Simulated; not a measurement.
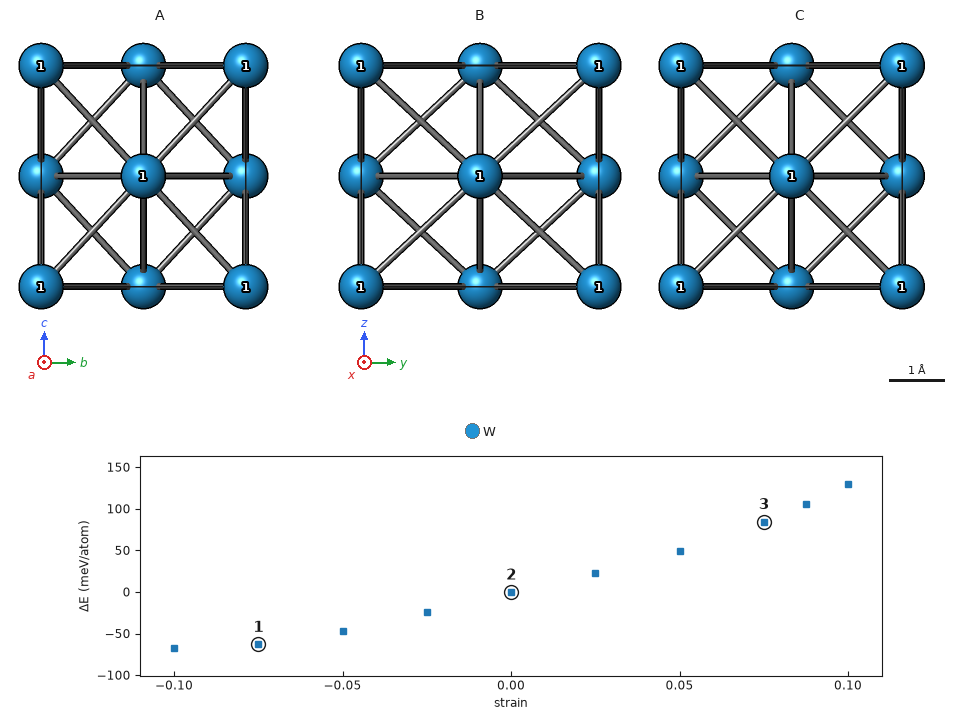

Energy scan for crystalline W (Fm-3m), in which the cell is strained along y alone, with the atoms kept at their fractional coordinates. x, y and z are the Cartesian axes of the input. The frames are shuffled; the numbered points of the plot belong to them. The picture is a ball-and-stick view of the conventional cell (4 times the calculation's cell), seen along the a axis. Lengths and directions refer to the drawn axes.

Method: DFT r2SCAN, scalar-relativistic, plane waves, PAW. Settings: plane-wave cutoff 500 eV; k-point mesh 20 × 20 × 20; occupations gaussian; smearing width 0.15 eV; no spin polarisation. Energies (free energies at the smearing named) are counted from the cell as listed in its source, which wasn't relaxed.

**Match the frames to the points.**

Point 1 is frame A (the strain −0.075, −62.9 meV/atom); 2 is frame C (the strain 0.00, 0.0 meV/atom); 3 is frame B (the strain 0.075, 84.7 meV/atom). Of the computed points the lowest is at the strain −0.10, −67.1 meV/atom. The end points stand at −67.1 meV/atom (−0.10) and 129.7 meV/atom (0.10). The unrelaxed reference is under a pressure of −8.8 GPa, which tilts the curve. The distortion takes the space group from Fm-3m to I4/mmm. At the strain −0.10 the cell of the drawing goes b 4.060 → 3.654 Å.

Run times: 10 of the runs behind this (r2SCAN single point) took 6.1 to 9.1 s of wall time each (median 6.6 s), on one thread of AMD EPYC (Zen 3) or Intel Xeon 6975P-C (Granite Rapids). Launch command: `dft run input.yaml --threads 1 --pin off --max-ram 2560MiB --backend cpu --events-out ev --progress --plain --runs-dir out`. The hosts were shared, so the times are rough. The program was a development build.
